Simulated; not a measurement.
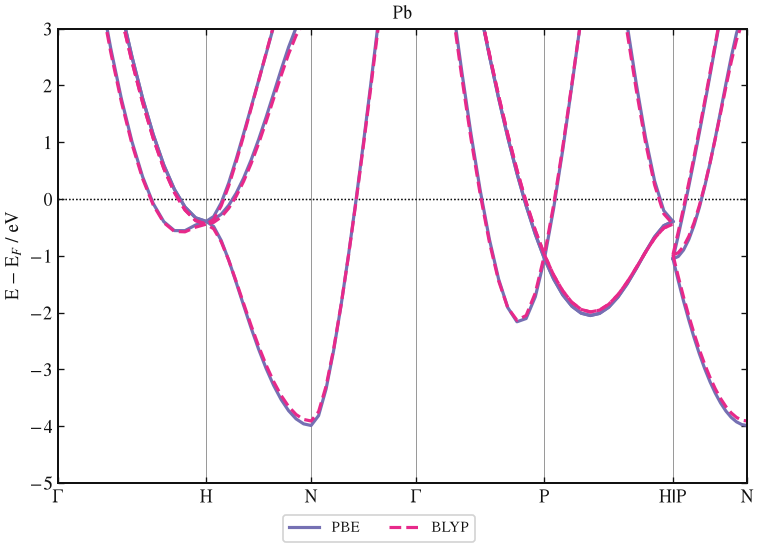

Band structures of bcc Pb, space group Im-3m, 1 atom in the primitive cell (cubic a = 3.959 Å), by two methods on the same cell. Each is counted from its own Fermi level.

**How do the methods compare?**

Both give a metal. Levels within 1 eV of the Fermi level in either run differ by 0.05 eV on average and by 0.07 eV at most (between H and N).

Settings. PBE: built-in PAW, no spin polarisation, no spin-orbit coupling, 9×9×9 k mesh, 420 eV cutoff, Fermi-Dirac smearing of 0.05 eV. BLYP: built-in PAW, no spin polarisation, no spin-orbit coupling, 9×9×9 k mesh, 420 eV cutoff, Fermi-Dirac smearing of 0.05 eV.

Bands are joined in order of energy. The cell is at 4 GPa in BLYP and 1 GPa in PBE. Spin-orbit coupling is left out, which matters for Pb. The k mesh is thin for a metal, so its Fermi level is uncertain. This isn't the form of Pb at room conditions, which is fcc. BLYP: the PAW data sets were made with another functional.

Wall time of the runs: PBE band structure, 0.63 s on 2 threads of Intel Xeon 6975P-C (Granite Rapids); BLYP band structure, 0.96 s on 2 threads of Arm Neoverse V2. Each time covers all that its run computed. The hosts were shared with other jobs. The program was a development build.
